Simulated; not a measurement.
```xyz
4
Lattice="3.0760 0.0000 0.0000 -1.5380 2.6639 0.0000 0.0000 0.0000 5.0480" Properties=species:S:1:pos:R:3 pbc="T T T"
Si    0.0000    1.7759    0.0000
Si    1.5380    0.8880    2.5240
C     0.0000    1.7759    1.9435
C     1.5380    0.8880    4.4675
```

Space group P6_3mc; not relaxed (largest force 0.8 eV/Å); the calculation finds a residual pressure of about 4 GPa at this fixed cell.

Level of theory: DFT PBE, scalar-relativistic, plane waves, PAW.

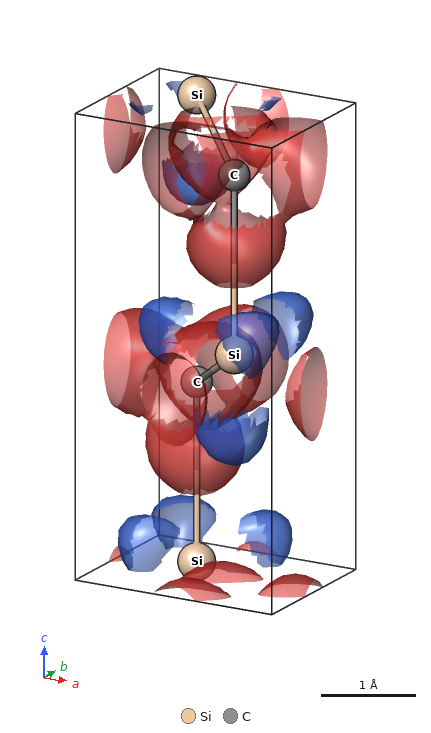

SiC. Deformation density (self-consistent density less superposed neutral spherical atoms): red surfaces at +0.1 and blue ones at −0.1 e/Å³, in the conventional cell seen slightly off an axis (the regions close to the nuclei are left out). Cores are masked to 0.8 Å (Si) and 0.6 Å (C).

The plotted fields are those of the smooth pseudo-waves, so they aren't physical inside the PAW spheres.

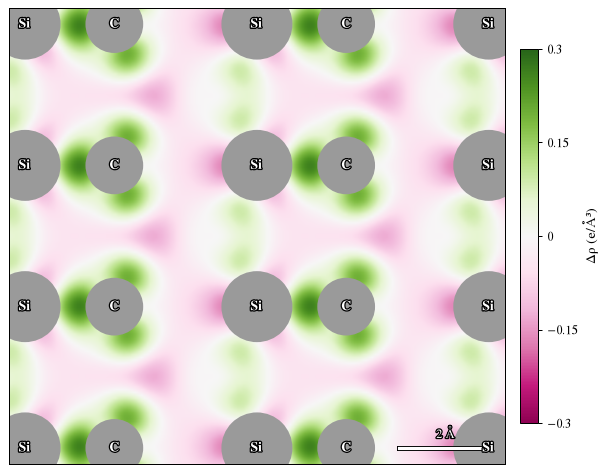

Also shown: a map on the (11̄0) plane of the conventional cell, with grey discs over the atomic cores.

Q: Read the map: where is density gained and where lost?

A: C–Si (1.87 Å): Δρ is +0.28 e/Å³ at the midpoint, with a peak of 0.31 e/Å³ 0.7 Å from C: bond charge of a polar bond.
Over the whole cell, outside the masked cores, the largest gain, 0.31 e/Å³, lies 0.8 Å from a carbon nucleus and 1.1 Å from a silicon one, and the largest loss, 0.15 e/Å³, lies 0.9 Å from a silicon nucleus.
In all about 0.33 e an atom is rearranged against the free atoms.
Bader charges: Si +2.78 and C −2.78 e.

Q: Does the calculation give a gap?

A: It is gapped, with a Kohn–Sham gap of 2.3 eV on the k-point mesh.

Cost of the run: 30 s on 2 threads of AMD EPYC 7R43 64-Core Processor (Zen 3) (shared host), peak memory 0.41 GiB.
